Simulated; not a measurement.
# Single-point calculation, with input and output: GaP (part 2 of 2)

The same run, continued: GaP (slab, 22 atoms in the cell); DFT PBEsol, scalar-relativistic, plane waves, PAW, no spin polarisation; cutoff 420 eV, 5×4×1 k-mesh, Gaussian smearing of 0.05 eV. The structure derives from a Materials Project entry. It belongs to a series of runs on one base structure; here: (1 1 1) slab cut from the bulk.

Geometry of the input (Å; fractional positions):
```
6.6386  0.0000  0.0000
-3.3193  6.6027  0.0000
0.0000  0.0000  24.4008
P  0.7335  0.8003  0.3074
Ga 0.1246  0.9158  0.3168
P  0.2958  0.2582  0.3449
Ga 0.0202  0.3737  0.3544
P  0.1914  0.7161  0.3825
Ga 0.5825  0.8316  0.3920
P  0.7536  0.1740  0.4201
Ga 0.4781  0.2895  0.4296
P  0.6493  0.6318  0.4577
Ga 0.0403  0.7473  0.4672
P  0.2115  0.0897  0.4953
Ga 0.9359  0.2052  0.5047
P  0.1071  0.5476  0.5328
Ga 0.4982  0.6631  0.5423
P  0.6694  0.0055  0.5704
Ga 0.3938  0.1210  0.5799
P  0.5650  0.4634  0.6080
Ga 0.9561  0.5789  0.6175
P  0.1273  0.9212  0.6456
Ga 0.8517  0.0367  0.6551
P  0.0229  0.3791  0.6832
Ga 0.4140  0.4946  0.6926
```

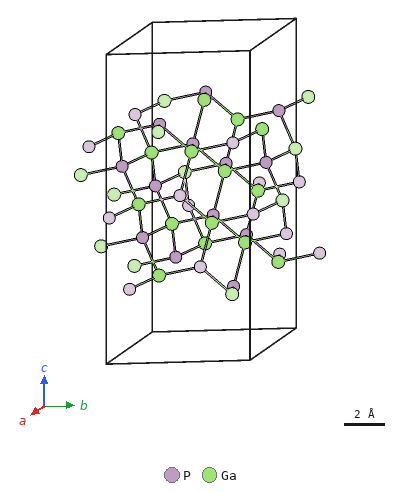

*The structure (ball-and-stick view of the cell of the calculation, with the vacuum cut short, seen slightly off an axis; neighbours outside the cell are drawn fainter). An atom can appear more than once, as a periodic image.*

## Log, continued
```
SCF iter   1: F=—  HF=-49315.299282 eV  |F-HF|=—  |Δ(HF+E_count)|=         —  Δρ=3.19e-3  dr2=7.27e-1  ethr=1.77e-3  p=0.021 e·Å  D=3.47e-3 V/Å  ΔV_dip=-0.08 eV  dr2_dipole=3.75e-1  V_vac-E_F(+/−)=4.86/4.95 eV  ⟨swp⟩=8.7  Hψ=6458  notcnv=0  defer=67
efield: sawtooth ramp at fractional position 0.9800 (placed from the atoms, in the widest stretch of the axis that holds none; the zero of the levels goes with the place), width 0.0400; the density the first Hamiltonian is built on has a dipole p = 0.021 e·Å; the dipole correction subtracts the counter field D = 3.47e-3 V/Å, which shifts the + side's vacuum level by -0.08 eV against the − side's; the planar-averaged density in the ramp window peaks in size at 1.4e-5 e/Å³
preconditioner: auto → LDOS  [metal: Δε(μ)=0.034 eV  Ē_g=13.303 eV  σ=0.050 eV  W_gap=0.37  n_scr=160 (ndim 8)  ℏωp=16.0 eV  f_vac=0.522  D(μ)=11.07/eV (n_scr^D=52)  β→1.0]
SCF iter   2: F=—  HF=-49315.246618 eV  |F-HF|=—  |Δ(HF+E_count)|=   5.27e-2  Δρ=1.40e-3  dr2=3.84e-2  ethr=3.67e-4  p=-0.031 e·Å  D=-5.31e-3 V/Å  ΔV_dip=0.13 eV  dr2_dipole=2.77e-3  V_vac-E_F(+/−)=4.96/4.83 eV  ⟨swp⟩=2.1  Hψ=1849  notcnv=0  defer=174
SCF iter   3: F=—  HF=-49315.240740 eV  |F-HF|=—  |Δ(HF+E_count)|=   5.88e-3  Δρ=5.91e-4  dr2=7.87e-3  ethr=1.94e-5  p=-0.032 e·Å  D=-5.39e-3 V/Å  ΔV_dip=0.13 eV  dr2_dipole=1.29e-4  V_vac-E_F(+/−)=4.96/4.83 eV  ⟨swp⟩=2.0  Hψ=2268  notcnv=0  defer=174
SCF iter   4: F=—  HF=-49315.238659 eV  |F-HF|=—  |Δ(HF+E_count)|=   2.08e-3  Δρ=1.90e-4  dr2=1.11e-3  ethr=3.97e-6  p=-0.033 e·Å  D=-5.62e-3 V/Å  ΔV_dip=0.14 eV  dr2_dipole=7.60e-5  V_vac-E_F(+/−)=4.97/4.83 eV  ⟨swp⟩=2.0  Hψ=2250  notcnv=0  defer=174
SCF iter   5: F=—  HF=-49315.238534 eV  |F-HF|=—  |Δ(HF+E_count)|=   1.25e-4  Δρ=9.56e-5  dr2=2.98e-4  ethr=5.58e-7  p=-0.034 e·Å  D=-5.83e-3 V/Å  ΔV_dip=0.14 eV  dr2_dipole=4.99e-7  V_vac-E_F(+/−)=4.97/4.83 eV  ⟨swp⟩=2.0  Hψ=2243  notcnv=0  defer=174
SCF iter   6: F=—  HF=-49315.238536 eV  |F-HF|=—  |Δ(HF+E_count)|=   1.85e-6  Δρ=5.70e-5  dr2=1.25e-4  ethr=1.51e-7  p=-0.035 e·Å  D=-5.93e-3 V/Å  ΔV_dip=0.14 eV  dr2_dipole=9.62e-7  V_vac-E_F(+/−)=4.97/4.83 eV  ⟨swp⟩=2.0  Hψ=1524  notcnv=0  defer=174
SCF iter   7: F=—  HF=-49315.238529 eV  |F-HF|=—  |Δ(HF+E_count)|=   6.86e-6  Δρ=3.63e-5  dr2=5.26e-5  ethr=6.34e-8  p=-0.035 e·Å  D=-5.97e-3 V/Å  ΔV_dip=0.15 eV  dr2_dipole=3.44e-6  V_vac-E_F(+/−)=4.97/4.83 eV  ⟨swp⟩=2.2  Hψ=1643  notcnv=0  defer=174
SCF iter   8: F=—  HF=-49315.238417 eV  |F-HF|=—  |Δ(HF+E_count)|=   1.12e-4  Δρ=2.48e-5  dr2=2.35e-5  ethr=2.66e-8  p=-0.035 e·Å  D=-6.00e-3 V/Å  ΔV_dip=0.15 eV  dr2_dipole=2.26e-6  V_vac-E_F(+/−)=4.97/4.83 eV  ⟨swp⟩=2.2  Hψ=2267  notcnv=0  defer=174
SCF iter   9: F=—  HF=-49315.238415 eV  |F-HF|=—  |Δ(HF+E_count)|=   2.15e-6  Δρ=1.37e-5  dr2=8.36e-6  ethr=1.19e-8  p=-0.036 e·Å  D=-6.01e-3 V/Å  ΔV_dip=0.15 eV  dr2_dipole=1.51e-6  V_vac-E_F(+/−)=4.97/4.83 eV  ⟨swp⟩=2.0  Hψ=1384  notcnv=0  defer=174
SCF iter  10: F=—  HF=-49315.238414 eV  |F-HF|=—  |Δ(HF+E_count)|=   4.65e-7  Δρ=6.17e-6  dr2=1.14e-6  ethr=4.22e-9  p=-0.036 e·Å  D=-6.02e-3 V/Å  ΔV_dip=0.15 eV  dr2_dipole=3.87e-8  V_vac-E_F(+/−)=4.97/4.83 eV  ⟨swp⟩=2.0  Hψ=2112  notcnv=0  defer=174
SCF iter  11: F=—  HF=-49315.238414 eV  |F-HF|=—  |Δ(HF+E_count)|=   1.19e-7  Δρ=3.42e-6  dr2=3.72e-7  ethr=5.75e-10  p=-0.036 e·Å  D=-6.03e-3 V/Å  ΔV_dip=0.15 eV  dr2_dipole=2.93e-8  V_vac-E_F(+/−)=4.97/4.83 eV  ⟨swp⟩=2.0  Hψ=2118  notcnv=0  defer=174
SCF iter  12: F=-49315.238414 eV  HF=-49315.238414 eV  |F-HF|=6.08e-8  |Δ(HF+E_count)|=   4.75e-8  Δρ=1.77e-6  dr2=9.54e-8  ethr=5.05e-11  p=-0.036 e·Å  D=-6.03e-3 V/Å  ΔV_dip=0.15 eV  dr2_dipole=4.41e-9  V_vac-E_F(+/−)=4.97/4.83 eV  ⟨swp⟩=21.0  Hψ=15737  notcnv=0
SCF 1 converged in 12 iterations: F = -49315.238414 eV  dr2 = 9.54e-8
  greatest PAW one-centre occupation: 0.995 electrons in one spin orbital (limit 2), on the Ga atom at site 21 (counted from 0), in its partial waves of l = 2
WARN: The output density's exchange-correlation potential varies sharply where the density is thin. Do not read a vacuum level from v_tot or v_xc, or from such a field of the output density. On a cell that repeats whose density bears no net charge and no dipole along the vacuum's axis use v_es (v_loc + v_h of the components); under efield.dipole_correction with no amplitude use v_es + v_field, which holds any external_charges[].barrier, or the levels of the report's work_function block, which leave it out; under a non-zero efield.amplitude the vacuum is tilted and has no level; on a cell that repeats and bears such a dipole with no correction it is tilted too, and efield.dipole_correction with no amplitude gives each side of its ramp a level where efield: is served; in a cell that repeats whose density bears a net charge (total_charge, or a fill off its count) it is curved and has none; of a slab under crystal.periodic whose density bears no net charge use v_es, which has a level on each side, short of where the two are joined; of another it falls or rises all the way out and has none; of a slab beside external_charges read slab_vacuum_level instead, which it has where they leave it neutral. The grid or the basis barely resolves most such structure, and the values can differ between equally converged runs; as a rule a tighter scf.convergence.dr2_threshold does not remove it. Where the density itself ripples (under the LDA too) a higher basis.ecutwfc lessens it. The files hold the spikes' plane waves up to the density's cutoff. Files: v_tot_of_output_density and the like, and their columns of v_z.tsv (output.write_potential); v_xc_of_output_density and the like, and their columns of v_comp_z.tsv (output.write_potential_components). Measured: with its Gaussian average of σ = 0.25 Å subtracted twice, the exchange-correlation potential is over 0.1 eV at 2 of the grid points where the equally averaged density (valence and model cores) is under 1e-3 e/Å³, and 0.113 eV at the most among them, at an averaged density of 1.0e-8 e/Å³. See output.write_potential in the manual, Limitations
SCF converged after 12 iterations
Free energy (F): -49315.238414 eV
Harris-Foulkes:  -49315.238414 eV  (|F-HF|=6.08e-8)
Internal energy: -49315.224415 eV  (E = F + TS)
E sigma→0 (E₀):  -49315.231415 eV
Entropy (-TS):   -0.014000 eV (-0.636 meV/atom)
Fermi energy:    0.149561 eV
Dipole field:    D = -0.005989 V/Å  (p = -0.035398 e·Å, saw-weighted, corrected)
Work function:   Φ+ = 4.9727 eV   Φ− = 4.8266 eV
Levels:          The Fermi level and band energies are counted from a zero that moves with the ramp; work functions are not
--- Per-component energies (eV) ---
  E_band       = -2047.104883
  E_kinetic    = 2030.205247
  E_local      = -137483.553436  (includes V_loc(G=0)·N_el)
  E_nonlocal   = 5055.517737
  E_hartree    = 67119.560292
  E_xc         = -1415.337245
  E_vxc        = -1293.699531  (∫ρ·V_xc dr)
  E_paw        = -27532.381139  (= ΣΔE_a)
  E_vpaw       = -4594.799767  (= ΣTr[D̂ρ^β])
  E_aug_tail   = -0.001186  (compensation charges beyond the density's cutoff)
  E_efield     = 0.000106  (sawtooth field / dipole correction)
  E_vefield    = 0.061161  (∫n·V_field dr)
  E_ewald      = 42900.765398
  E_core_change = 9.999813  (= ΣΔE_core)
  E_smearing   = -0.014000  (= −TS)
  E_closure    = -0.000000  (closes the sum)
  Σ components = -49315.238414   (vs F -49315.238414, Δ=0.00e0)
--- Forces (eV/Å), atoms counted from 1 ---
  atom   1  P      0.15395085     0.09327205    -0.46362330
  atom   2  Ga    -1.44231056     0.26257597     1.40140883
  atom   3  P      0.21470937     0.15685564    -1.02632773
  atom   4  Ga     0.73520530    -0.34620348     0.75496554
  atom   5  P      0.33776664    -0.05817941    -0.66088427
  atom   6  Ga     0.76569422    -0.06153964    -0.29311158
  atom   7  P     -0.46962487    -0.07233280    -0.30599364
  atom   8  Ga    -0.26226528    -0.03489675     0.04804571
  atom   9  P     -0.02976419    -0.03090609     0.19875648
  atom  10  Ga    -0.23147499     0.09102981     0.27256635
  atom  11  P      0.01253657     0.05091639    -0.13357206
  atom  12  Ga     0.32774710     0.23779974     0.15835997
  atom  13  P      0.09224721    -0.10840404    -0.27208158
  atom  14  Ga    -0.01947880    -0.01390619    -0.03216573
  atom  15  P     -0.40423638    -0.17560947     0.12234435
  atom  16  Ga    -0.47662789    -0.16880514     0.17449447
  atom  17  P      0.37105967    -0.15685555    -0.17383340
  atom  18  Ga     0.04228152     0.46817616     0.18974931
  atom  19  P     -0.02323946    -0.38110973     0.50785071
  atom  20  Ga     1.13910920     0.85669327    -0.57055318
  atom  21  P     -0.43919673    -0.58767426     0.39056269
  atom  22  Ga    -0.39408092    -0.02088534    -0.28692651
  max |Σ_I F_I| component: 3.14e-5 eV/Å
--- Stress (GPa, compression-positive) ---
       -0.768036      -0.207564       0.130665
       -0.207564      -1.034309      -0.165612
        0.130665      -0.165612       0.050429
  P = ⅓ Tr σ = -0.5840 GPa (-5.840 kbar)
--- Band table (eV; the first three rows and the last of 11) ---
  k-point 0: bands = ["-15.1430", "-15.1369", "-15.1293", "-15.0190", "-15.0105", "-14.8956", "-14.8713", "-14.8532", "-14.8235", "-14.8217", "-14.8170", "-14.8039", "-14.7765", "-14.7760", "-14.7599", "-14.7519", "-14.7394", "-14.7296", "-14.7069", "-14.6987", "-14.6913", "-14.6870", "-14.6818", "-14.6809", "-14.6763", "-14.6729", "-14.6712", "-14.6642", "-14.6476", "-14.6379", "-14.6350", "-14.6266", "-14.6158", "-14.5998", "-14.5910", "-14.5898", "-14.5870", "-14.5771", "-14.5733", "-14.5656", "-14.5524", "-14.5366", "-14.5303", "-14.5088", "-14.5011", "-14.4991", "-14.4940", "-14.4810", "-14.4188", "-14.4081", "-14.3636", "-14.3490", "-14.3223", "-14.2550", "-14.2462", "-12.4349", "-11.6410", "-10.6368", "-10.4540", "-10.1673", "-10.0443", "-10.0327", "-9.6973", "-9.6152", "-9.1202", "-9.0752", "-6.7614", "-6.7267", "-6.6361", "-6.5740", "-6.4821", "-6.2696", "-6.0978", "-5.6198", "-4.8415", "-3.9692", "-3.8660", "-3.3387", "-3.2559", "-3.1220", "-3.0744", "-2.8975", "-2.6500", "-2.5236", "-2.2568", "-2.2193", "-2.1253", "-1.9319", "-1.8389", "-1.6264", "-1.4927", "-1.2095", "-1.0658", "-0.8773", "-0.7248", "-0.5195", "-0.3802", "-0.1213", "-0.0715", "0.4132", "0.5719", "0.9244", "1.1138", "2.3365", "2.3459", "2.5519", "2.7781", "2.8037", "2.8842", "3.0559", "3.2420", "3.3777", "3.6155", "3.6832", "3.7841", "3.8796", "3.9943", "4.0827", "4.3285", "4.4899", "4.5835"]
  k-point 1: bands = ["-15.1429", "-15.1372", "-15.1290", "-15.0190", "-15.0108", "-14.8958", "-14.8708", "-14.8530", "-14.8234", "-14.8223", "-14.8173", "-14.8022", "-14.7763", "-14.7728", "-14.7601", "-14.7526", "-14.7450", "-14.7295", "-14.7069", "-14.6981", "-14.6924", "-14.6873", "-14.6826", "-14.6799", "-14.6772", "-14.6724", "-14.6689", "-14.6647", "-14.6466", "-14.6386", "-14.6355", "-14.6260", "-14.6159", "-14.6011", "-14.5907", "-14.5900", "-14.5867", "-14.5793", "-14.5752", "-14.5618", "-14.5533", "-14.5362", "-14.5295", "-14.5091", "-14.5016", "-14.4992", "-14.4940", "-14.4806", "-14.4187", "-14.4080", "-14.3634", "-14.3487", "-14.3233", "-14.2547", "-14.2463", "-12.2560", "-11.4848", "-11.0019", "-10.5658", "-10.3756", "-10.2427", "-9.9237", "-9.7274", "-9.5521", "-9.2550", "-9.0049", "-6.8600", "-6.5414", "-6.4070", "-6.3202", "-6.0869", "-5.9872", "-5.7265", "-5.3202", "-4.8364", "-4.2152", "-3.7540", "-3.5836", "-3.4450", "-3.3450", "-3.2604", "-2.8554", "-2.6461", "-2.5614", "-2.4671", "-2.3038", "-2.1838", "-2.0971", "-1.9226", "-1.8711", "-1.7252", "-1.4394", "-1.3235", "-1.0968", "-0.7909", "-0.6307", "-0.4944", "-0.2005", "0.0502", "0.3195", "0.5599", "0.9262", "1.1231", "2.2139", "2.4126", "2.5964", "2.7668", "2.8481", "3.0102", "3.2795", "3.5226", "3.6726", "3.7954", "4.0670", "4.1179", "4.1371", "4.2744", "4.4003", "4.4747", "4.6269", "4.7189"]
  k-point 2: bands = ["-15.1429", "-15.1375", "-15.1286", "-15.0190", "-15.0111", "-14.8960", "-14.8702", "-14.8527", "-14.8238", "-14.8221", "-14.8180", "-14.8005", "-14.7763", "-14.7639", "-14.7608", "-14.7574", "-14.7509", "-14.7298", "-14.7068", "-14.6964", "-14.6934", "-14.6884", "-14.6849", "-14.6791", "-14.6761", "-14.6715", "-14.6672", "-14.6652", "-14.6456", "-14.6395", "-14.6359", "-14.6254", "-14.6156", "-14.6027", "-14.5909", "-14.5896", "-14.5867", "-14.5804", "-14.5770", "-14.5581", "-14.5550", "-14.5358", "-14.5287", "-14.5094", "-14.5021", "-14.4993", "-14.4940", "-14.4802", "-14.4186", "-14.4079", "-14.3632", "-14.3484", "-14.3244", "-14.2544", "-14.2464", "-11.7535", "-11.7377", "-11.0656", "-11.0003", "-10.4250", "-10.1912", "-10.0687", "-9.7127", "-9.4943", "-9.4042", "-8.9772", "-6.7276", "-6.4926", "-6.1960", "-6.0904", "-5.7502", "-5.6652", "-5.4505", "-4.6818", "-4.4493", "-4.2071", "-4.0877", "-3.9439", "-3.7858", "-3.5838", "-3.0839", "-2.9932", "-2.8846", "-2.7939", "-2.6961", "-2.6511", "-2.5522", "-2.4608", "-2.1097", "-1.7250", "-1.6754", "-1.6424", "-1.3705", "-1.2279", "-0.7709", "-0.6400", "-0.4640", "-0.2425", "-0.0807", "0.1494", "0.5413", "0.9293", "1.2046", "1.8598", "2.6848", "2.9190", "3.0050", "3.0742", "3.3185", "3.4562", "3.5774", "3.7395", "3.9477", "3.9919", "4.1540", "4.2665", "4.4277", "4.5015", "4.5352", "4.7063", "4.7745"]
  k-point 10: bands = ["-15.1435", "-15.1369", "-15.1288", "-15.0192", "-15.0110", "-14.8962", "-14.8711", "-14.8533", "-14.8254", "-14.8213", "-14.8184", "-14.8022", "-14.7763", "-14.7730", "-14.7605", "-14.7523", "-14.7441", "-14.7300", "-14.7070", "-14.6985", "-14.6941", "-14.6871", "-14.6845", "-14.6792", "-14.6775", "-14.6707", "-14.6682", "-14.6648", "-14.6461", "-14.6382", "-14.6347", "-14.6277", "-14.6163", "-14.6006", "-14.5911", "-14.5895", "-14.5846", "-14.5803", "-14.5756", "-14.5608", "-14.5533", "-14.5339", "-14.5310", "-14.5102", "-14.5016", "-14.4981", "-14.4942", "-14.4804", "-14.4187", "-14.4076", "-14.3641", "-14.3482", "-14.3222", "-14.2548", "-14.2463", "-11.9870", "-11.2837", "-10.9501", "-10.7619", "-10.5037", "-10.3142", "-10.1142", "-10.0076", "-9.7600", "-9.2783", "-9.1340", "-6.7258", "-6.5940", "-6.4316", "-6.0562", "-5.8431", "-5.6259", "-5.5076", "-5.2805", "-4.9872", "-4.0992", "-3.7968", "-3.6106", "-3.3278", "-3.0564", "-2.9311", "-2.8765", "-2.6542", "-2.5612", "-2.4018", "-2.3199", "-2.1710", "-2.0160", "-1.9797", "-1.7805", "-1.6486", "-1.4770", "-1.1858", "-1.0803", "-0.9620", "-0.6570", "-0.5267", "-0.3175", "0.1514", "0.2252", "0.5566", "0.8431", "1.0343", "1.9539", "2.0727", "2.3341", "2.4180", "2.6995", "2.9384", "3.0691", "3.1901", "3.5092", "3.5901", "3.7359", "3.8989", "3.9786", "4.0789", "4.2053", "4.2852", "4.5404", "4.6490"]
```

## Summary

```csv
quantity,value
outcome,converged
electrons treated,198
free energy,−49315.2384 eV
"work function, top face",4.97 eV
"work function, bottom face",4.83 eV
Fermi energy,0.150 eV
gap on the k-point mesh,none (metallic)
work function (upper face),4.97 eV
largest force (length of the vector),2.028 eV/Å
hardware,"2 threads of Intel Xeon @ 2.50GHz (Skylake/Cascade Lake), 64 GiB of memory available, shared host"
wall time,2 min (CPU time 4 min)
peak memory,2.3 GiB
```

## Remarks

The program warns: the exchange-correlation potential is rough where the density is thin.
